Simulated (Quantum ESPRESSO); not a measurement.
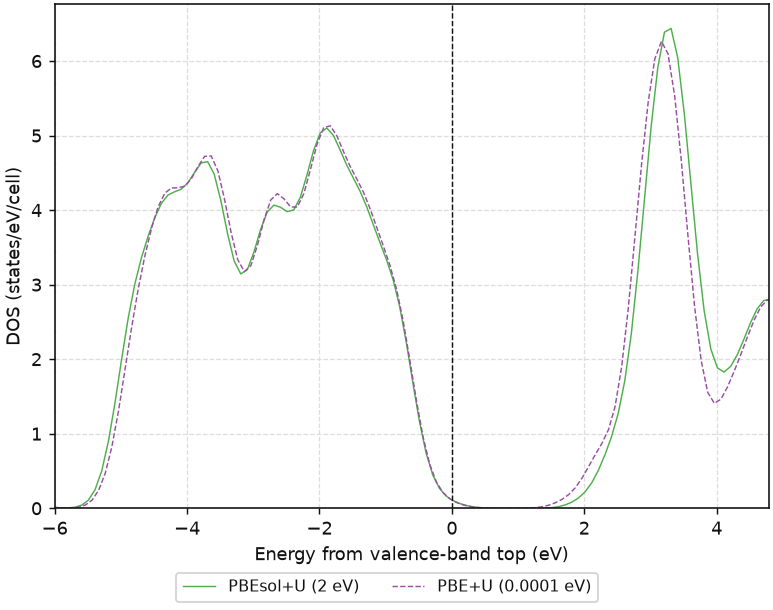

Total densities of states of TiPbO3, space group P4mm (No. 99), 5 atoms in the cell (a = 3.880 Å, c = 4.286 Å (tetragonal axes)), by two methods on the same cell. The DOS curves are built from the levels of the k mesh with Gaussians 0.55 eV wide, which also blur the band edges; ripples of that width can come from the mesh. Each is counted from its own valence-band top.

Q: How do the methods compare?

A: PBEsol+U (2 eV) gives a gap of 2.02 eV and PBE+U (0.0001 eV) gives a gap of 1.78 eV.

Settings. PBEsol+U (2 eV): Ti d U = 2 eV, PseudoDojo 0.4.1 SR PBEsol standard, no spin polarisation, no spin-orbit coupling, 6×6×6 k mesh, 1143 eV cutoff, Fermi-Dirac smearing of 0.05 eV (Quantum ESPRESSO 7.5). PBE+U (0.0001 eV): Ti d U = 0.0001 eV, PseudoDojo 0.4.1 SR PBE standard, no spin polarisation, no spin-orbit coupling, 6×6×6 k mesh, 1143 eV cutoff, Fermi-Dirac smearing of 0.05 eV (Quantum ESPRESSO).

Gaps are the smallest over all k points computed. Spin-orbit coupling is left out, which matters for Pb. The cell is a database's computed one.

Run times: of two timed runs behind this (inputs of 5 atoms), the shorter took 8.8 min of wall time and the longer 10 min, on one thread of Arm Neoverse V1 or Arm Neoverse V2. The hosts were shared with other jobs, which can slow a run.
